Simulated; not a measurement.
System: GaP, space group F-43m (No. 216).

Structure:
```
Ga P
1.0
     0.00000    2.72525    2.72525
     2.72525    0.00000    2.72525
     2.72525    2.72525    0.00000
Ga P
1 1
Direct
  0.00000 0.00000 0.00000
  0.75000 0.75000 0.75000
```

Method: plane-wave DFT, no spin polarisation; energies at scaled volumes of the given cell, shape and fractions fixed, counted from the fit's minimum, third-order Birch-Murnaghan fit. Level: r2SCANh.

```csv
setting,value
k mesh,4×4×4
occupations,Fermi–Dirac
smearing width,0.05 eV
potentials,built-in PAW
wave cutoff,500 eV
density cutoff,2000 eV
```

Predict the energy and pressure against volume. The volume takes the values 19.03, 19.43, 19.84, 20.24, 20.65, 21.05, 21.45 Å³/atom.

A third-order Birch–Murnaghan fit gives V0 = 20.27 Å³/atom, B0 = 90.8 GPa and B′ = 4.2. The energy is 23.91 meV/atom at volume 19.03 Å³/atom and 17.94 meV/atom at 21.45 Å³/atom; the lowest computed point is at volume 20.24 Å³/atom (−0.01 meV/atom), and no other minimum shows. The pressure falls from 6.55 GPa at volume 19.03 Å³/atom to −4.58 GPa at 21.45 Å³/atom, and changes sign near 20.26 Å³/atom.

| volume (Å³/atom) | energy (meV/atom) | pressure (GPa) |
| --- | --- | --- |
| 19.03 | 23.91 | 6.55 |
| 19.43 | 10.47 | 4.17 |
| 19.84 | 2.66 | 2.03 |
| 20.24 | −0.01 | 0.10 |
| 20.65 | 1.99 | −1.63 |
| 21.05 | 8.07 | −3.19 |
| 21.45 | 17.94 | −4.58 |

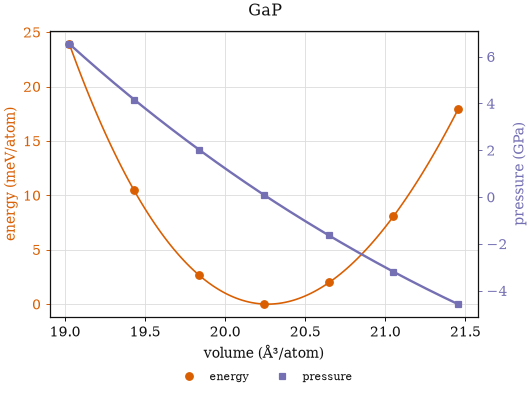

Note: coarse k mesh.

Run time: the r2SCANh equation of state behind this (2 atoms in its input) needed 59 s (wall time) on 2 threads of AMD EPYC 7B13 (Zen 3). The host was shared, and the program was a development build.
